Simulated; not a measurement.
# BW (I4_1/amd): band structure with PBEsol

Aim: the band structure of BW with PBEsol.

All numbers are computed with an electronic-structure code; they aren't measurements. Logs are shortened: lines on timing, memory, paths and dates and some standing lists are left out, and cuts for length are marked.

### 1 Starting point

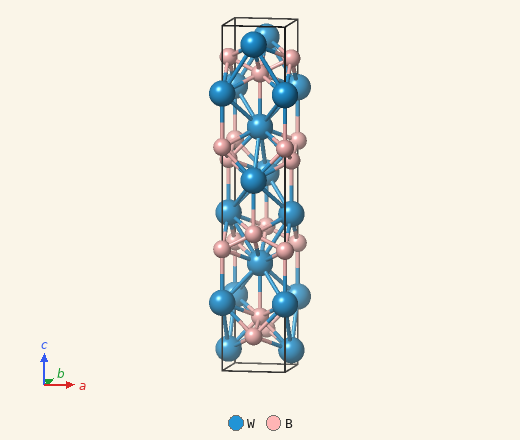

The structure, seen slightly off an axis (tungsten blue, boron pink).

### 2 Band structure, PBEsol

input.yaml reads:

```yaml
crystal:
  lattice:
    - [-1.5575, 1.5575, 8.465]
    - [1.5575, -1.5575, 8.465]
    - [1.5575, 1.5575, -8.465]
  atoms:
    - { symbol: W, position: [0.803, 0.803, 0.0] }
    - { symbol: W, position: [0.553, 0.053, 0.5] }
    - { symbol: W, position: [0.947, 0.447, 0.5] }
    - { symbol: W, position: [0.197, 0.197, 0.0] }
    - { symbol: B, position: [0.648, 0.648, 0.0] }
    - { symbol: B, position: [0.398, 0.898, 0.5] }
    - { symbol: B, position: [0.102, 0.602, 0.5] }
    - { symbol: B, position: [0.352, 0.352, 0.0] }
hamiltonian:
  xc: pbesol
  pseudopotentials: { kind: paw }
kpoints:
  mp_grid: { grid: [12, 12, 12] }
  band_path:
    path:
      - [[0.0, 0.0, 0.0], [-0.5, 0.5, 0.0], [-0.5, 0.5, -0.0169266958], [-0.2584633479, 0.2584633479, -0.2584633479], [0.0, 0.0, 0.0], [0.5, 0.5, -0.5], [0.2584633479, 0.7415366521, -0.7415366521], [0.0, 0.5, -0.5], [-0.25, 0.75, -0.25], [0.0169266958, 0.9830733042, -0.5], [0.5, 0.5, -0.5]]
      - [[-0.5, 0.5, 0.0], [-0.25, 0.75, -0.25]]
    npoints: 10
scf:
  occupations: { method: fermi_dirac, width: 0.05 }
  n_extra_bands: 20
output:
  forces: true
  stress: true
  eigenvalues: true
  fatbands: true
```

Potentials or basis: built-in PAW.

Launch:

```bash
> dft run input.yaml --threads 4 --pin off --max-ram 11264MiB --backend cpu --events-out ev --progress --plain --runs-dir out
```

Log:

```text
Warning: RAYON_NUM_THREADS=4 ignored (pool sized by the plan → 4); use --threads N
basis.fft_grid_basis auto: the FFT boxes are laid along the combinations [[1, 0, 1], [0, 1, 1], [0, 0, 1]] of the cell's own vectors, 3.115, 3.115 and 8.747 Å long. The dense box has 24×24×60 points. Along the cell's own vectors, as sized, it would have 60×60×60, 6.25 times as many. Of the 16 symmetry operations that the crystal satisfies within crystal.symmetry.tolerance (time reversal apart; of a slab, those that keep its plane) the dense box along the cell's own vectors carries 16, and the one as laid loses 12 of those. basis.fft_grid_basis: typed keeps the cell's own vectors: state it where this run's energies or levels are differenced outside the engine with another run's, or held beside a run that keeps those vectors.
scf.n_extra_bands = 20 over 34 filled bands (N_el = 68.0): the run solves 54 bands
Engine: dft, x86_64-unknown-linux-gnu
Pseudopotentials: kind: paw
Pseudopotential: W, paw, valence charge 14, recommended cutoff 420 eV (normal), W.paw
Pseudopotential: B, paw, valence charge 3, recommended cutoff 420 eV (normal), B.paw
Functional definition: PBEsol
  exchange = pbesol_x
  correlation = pbesol_c
Crystal: 8 atoms, lattice volume = 82.138 Å³
Basis set: ecut = 420 eV, 1641 PW (Γ), FFT grids on a1+a3, a2+a3, a3, exchange–correlation on 48×48×120 points (8 copies of the dense FFT grid, shifted against one another)
Bands: 54, of which v1, the nominal top of the filled ones, is band 34 counted from 1 (33 counted from 0)
Symmetry: 16 space group operations
Space group: I41/amd (ITA 141), of the structure as read, at distance tolerance 4.3e-5 Å
k-points: 163 of 1728
Non-local potential: W, projectors of the file, l = 0: 3, l = 1: 2, l = 2: 2, l = 3: 1
Non-local potential: B, projectors of the file, l = 0: 2, l = 1: 2, l = 2: 1
PAW form: soft (Blöchl's): semilocal exchange-correlation on the pseudo side does not see the compensation charge
PAW frozen core: W, regenerated for the run's functional, and the local potential with it (the file was generated under x = pbe(κ = 0.804, μ = 0.2195149727645171), c = pbe(β = 0.06672455060314922))
PAW frozen core: B, regenerated for the run's functional, and the local potential with it (the file was generated under x = pbe(κ = 0.804, μ = 0.2195149727645171), c = pbe(β = 0.06672455060314922))
PAW one-centre angular grid: W, 590 points (default); XC on 64 Gauss nodes
PAW one-centre angular grid: B, 110 points (default); XC on 64 Gauss nodes
Initial density: superposition of atomic densities (neutral atoms: chi_scale 0, normalization atom), corrected by the library's trained network
Initial wavefunctions: pseudopotential atomic-orbital guess
Functional: x = pbesol(κ = 0.804, μ = 0.12345679012345678), c = pbesol(β = 0.046)
SCF iter   1: F=—  HF=-41639.845214 eV  |F-HF|=—  |Δ(HF+E_count)|=         —  Δρ=5.13e-3  dr2=3.06e-2  ethr=1.77e-3  ⟨swp⟩=5.7  Hψ=37011  notcnv=0  defer=311
preconditioner: auto → Kerker (q_TF=auto, 2.644 Å⁻¹)  [metal: Δε(μ)=0.007 eV  Ē_g=10.707 eV  σ=0.050 eV  W_gap=0.03  n_scr=22 (ndim 8)  ℏωp=24.6 eV  f_vac=0.000  D(μ)=2.57/eV (n_scr^D=22)]
SCF iter   2: F=—  HF=-41639.840927 eV  |F-HF|=—  |Δ(HF+E_count)|=   4.29e-3  Δρ=3.19e-3  dr2=1.29e-2  ethr=4.50e-5  ⟨swp⟩=1.0  Hψ=10292  notcnv=0  defer=1041
SCF iter   3: F=—  HF=-41639.837762 eV  |F-HF|=—  |Δ(HF+E_count)|=   3.16e-3  Δρ=2.92e-4  dr2=1.07e-4  ethr=1.89e-5  ⟨swp⟩=2.0  Hψ=9881  notcnv=0  defer=1041
SCF iter   4: F=—  HF=-41639.837746 eV  |F-HF|=—  |Δ(HF+E_count)|=   1.58e-5  Δρ=6.88e-5  dr2=3.12e-6  ethr=1.57e-7  ⟨swp⟩=2.0  Hψ=9951  notcnv=0  defer=1041
SCF iter   5: F=—  HF=-41639.837755 eV  |F-HF|=—  |Δ(HF+E_count)|=   8.28e-6  Δρ=9.02e-6  dr2=9.51e-8  ethr=4.58e-9  ⟨swp⟩=2.0  Hψ=9887  notcnv=0  defer=1041
SCF iter   6: F=-41639.837755 eV  HF=-41639.837755 eV  |F-HF|=7.13e-10  |Δ(HF+E_count)|=   2.34e-8  Δρ=1.34e-6  dr2=1.35e-9  ethr=1.40e-10  ⟨swp⟩=8.2  Hψ=39512  notcnv=0
SCF 1 converged in 6 iterations: F = -41639.837755 eV  dr2 = 1.35e-9
NSCF: frozen V_eff on 112 k-points
SCF converged after 6 iterations
Free energy (F): -41639.837755 eV
Harris-Foulkes:  -41639.837755 eV  (|F-HF|=7.13e-10)
Internal energy: -41639.816632 eV  (E = F + TS)
E sigma→0 (E₀):  -41639.827193 eV
Entropy (-TS):   -0.021122 eV (-2.640 meV/atom)
Fermi energy:    21.835596 eV
--- Per-component energies (eV) ---
  E_band       = -246.098863
  E_kinetic    = 2020.436898
  E_local      = -2563.865449  (includes V_loc(G=0)·N_el)
  E_nonlocal   = 55.671090
  E_hartree    = 941.300188
  E_xc         = -1198.212134
  E_vxc        = -1119.093339  (∫ρ·V_xc dr)
  E_paw        = -34047.673728  (= ΣΔE_a)
  E_vpaw       = -521.848802  (= ΣTr[D̂ρ^β])
  E_aug_tail   = -0.000284  (compensation charges beyond the density's cutoff)
  E_ewald      = -6848.419225
  E_core_change = 0.946012  (= ΣΔE_core)
  E_smearing   = -0.021122  (= −TS)
  E_closure    = 0.000000  (closes the sum)
  Σ components = -41639.837755   (vs F -41639.837755, Δ=0.00e0)
--- Forces (eV/Å), atoms counted from 1 ---
  atom   1  W     -0.00000000     0.00000000    -0.54473048
  atom   2  W     -0.00000000     0.00000000    -0.54473048
  atom   3  W      0.00000000     0.00000000     0.54473048
  atom   4  W      0.00000000     0.00000000     0.54473048
  atom   5  B     -0.00000000     0.00000000     2.05311410
  atom   6  B      0.00000000     0.00000000     2.05311410
  atom   7  B      0.00000000     0.00000000    -2.05311410
  atom   8  B     -0.00000000     0.00000000    -2.05311410
  max |Σ_I F_I| component: 4.44e-16 eV/Å
--- Stress (GPa, compression-positive) ---
        1.586235       0.000000       0.000000
        0.000000       1.586235       0.000000
        0.000000       0.000000       6.486971
  P = ⅓ Tr σ = 3.2198 GPa (32.198 kbar)
--- Band table (eV; the first three rows and the last of 163) ---
  k-point 0: bands = ["-52.6932", "-52.6609", "-52.6178", "-52.5851", "-17.4336", "-17.0386", "-17.0286", "-16.9977", "-16.9977", "-16.9972", "-16.9972", "-16.7120", "-16.7120", "-16.6559", "-16.6559", "-16.6011", "7.4031", "8.6057", "11.7934", "12.9600", "15.9012", "16.0717", "16.1408", "16.1408", "16.6334", "16.6334", "16.7142", "17.9858", "18.1288", "18.5011", "20.7441", "20.7441", "21.2763", "21.9934", "22.1012", "22.1811", "22.1811", "22.4883", "23.0416", "24.0861", "24.5831", "24.5831", "26.3681", "26.4317", "26.4317", "26.5306", "26.5306", "26.8488", "27.9012", "28.5834", "28.9063", "30.2744", "30.7996", "30.8138"]
  k-point 1: bands = ["-52.6886", "-52.6573", "-52.6182", "-52.5866", "-17.4155", "-17.1327", "-17.0757", "-17.0175", "-17.0038", "-17.0013", "-16.9111", "-16.7324", "-16.7104", "-16.6971", "-16.6576", "-16.6007", "7.6377", "8.7334", "12.0830", "13.1846", "15.3793", "15.5043", "15.6487", "16.4072", "16.6692", "16.8034", "16.8274", "18.3272", "18.5588", "18.8941", "19.9026", "20.4304", "21.1898", "21.2098", "21.7238", "21.9308", "22.6495", "22.7240", "23.4023", "23.8665", "23.9801", "24.8308", "26.1779", "26.3124", "26.4455", "26.8671", "26.8976", "28.2310", "28.4824", "28.5392", "28.6328", "30.5618", "30.7609", "30.7839"]
  k-point 2: bands = ["-52.6758", "-52.6477", "-52.6191", "-52.5909", "-17.3678", "-17.2182", "-17.1629", "-17.0681", "-17.0570", "-17.0055", "-16.8579", "-16.8087", "-16.7792", "-16.7109", "-16.6506", "-16.6151", "8.2769", "9.1038", "12.8990", "13.7065", "14.5747", "14.8389", "14.9117", "15.8556", "17.0550", "17.1324", "17.1667", "18.4609", "18.5538", "19.2765", "19.7202", "19.7470", "19.9114", "20.3838", "20.9169", "22.3338", "22.9311", "23.5772", "23.5902", "23.6701", "24.2946", "25.4883", "26.0339", "26.6458", "26.7950", "27.6012", "27.6079", "28.1813", "28.4827", "29.4214", "29.9899", "30.2483", "31.0429", "31.2495"]
  k-point 162: bands = ["-52.6804", "-52.6804", "-52.5981", "-52.5981", "-17.3195", "-17.3195", "-17.0368", "-17.0368", "-16.9431", "-16.9431", "-16.7479", "-16.7479", "-16.7314", "-16.7314", "-16.6349", "-16.6349", "7.9087", "7.9087", "12.5000", "12.5000", "16.1428", "16.1428", "16.2108", "16.2108", "16.6267", "16.6267", "16.8823", "16.8823", "18.3677", "18.3677", "20.9827", "20.9827", "21.5477", "21.5477", "21.8153", "21.8153", "22.7920", "22.7920", "23.6467", "23.6467", "24.3684", "24.3684", "25.9051", "25.9051", "26.6850", "26.6850", "27.3695", "27.3695", "27.8152", "27.8152", "29.4984", "29.4984", "30.1987", "30.1987"]
```

It took 15 s on 4 threads of Intel Xeon Platinum 8375C at 2.90GHz (Ice Lake), shared host; peak memory 0.83 GiB.

Results:

- Free energy: -41639.8378 eV
- Pressure: 3.2 GPa
- Largest force: 2.053 eV/Å
- Band gap on the k mesh: none (metal or under the smearing width)

Forces on the atoms (eV/Å):
```
W    0.000  0.000 -0.545
W    0.000  0.000 -0.545
W    0.000  0.000  0.545
W    0.000  0.000  0.545
B    0.000  0.000  2.053
B    0.000  0.000  2.053
B    0.000  0.000 -2.053
B    0.000  0.000 -2.053
```

Levels at the corners of the path, in eV from the Fermi level:
```tsv
point	band 30	band 31	band 32	band 33	band 34	band 35	band 36	band 37
Γ	-3.33	-1.09	-1.09	-0.56	0.16	0.27	0.35	0.35
X	-3.09	-2.77	-2.77	2.41	2.41	2.45	2.45	2.61
Y	-3.10	-2.78	-2.78	2.37	2.37	2.45	2.45	2.60
S	-3.05	-2.46	-2.38	-1.88	-1.80	0.48	0.49	1.31
Γ	-3.33	-1.09	-1.09	-0.56	0.16	0.27	0.35	0.35
Z	-3.47	-0.85	-0.85	-0.29	-0.29	-0.02	-0.02	0.96
S1	-3.05	-2.46	-2.38	-1.88	-1.80	0.48	0.49	1.31
N	-3.07	-2.56	-2.53	-1.81	-1.24	-0.55	1.02	1.27
P	-3.08	-2.78	-2.78	2.42	2.42	2.44	2.44	2.62
Y1	-3.10	-2.78	-2.78	2.37	2.37	2.45	2.45	2.60
Z	-3.47	-0.85	-0.85	-0.29	-0.29	-0.02	-0.02	0.96
X	-3.09	-2.77	-2.77	2.41	2.41	2.45	2.45	2.61
P	-3.08	-2.78	-2.78	2.42	2.42	2.44	2.44	2.62
```

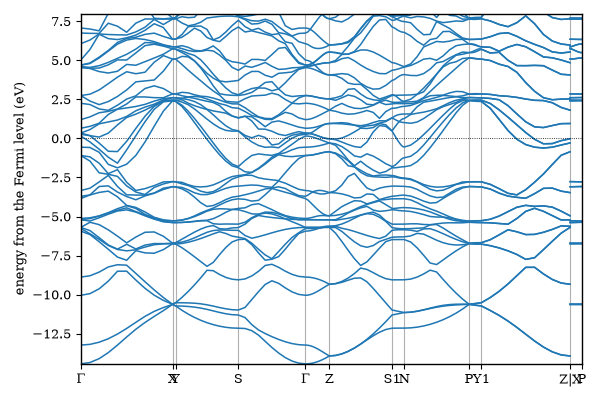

Bands along the path. Deeper bands lie below the picture.

Caveat: spin-orbit coupling is left out, which moves the levels of the heavy elements.

### 3 The reference run

An earlier run on the cell as given: functional PBEsol; potentials or basis built-in PAW; cutoff 420 eV (not typed: the program's choice for these potentials); k mesh 12 × 12 × 12; occupations fermi-dirac, width 0.05 eV; no spin polarisation.

- Pressure: 3.2 GPa
- Largest force: 2.053 eV/Å
- Band gap on the k mesh: none (metal or under the smearing width)
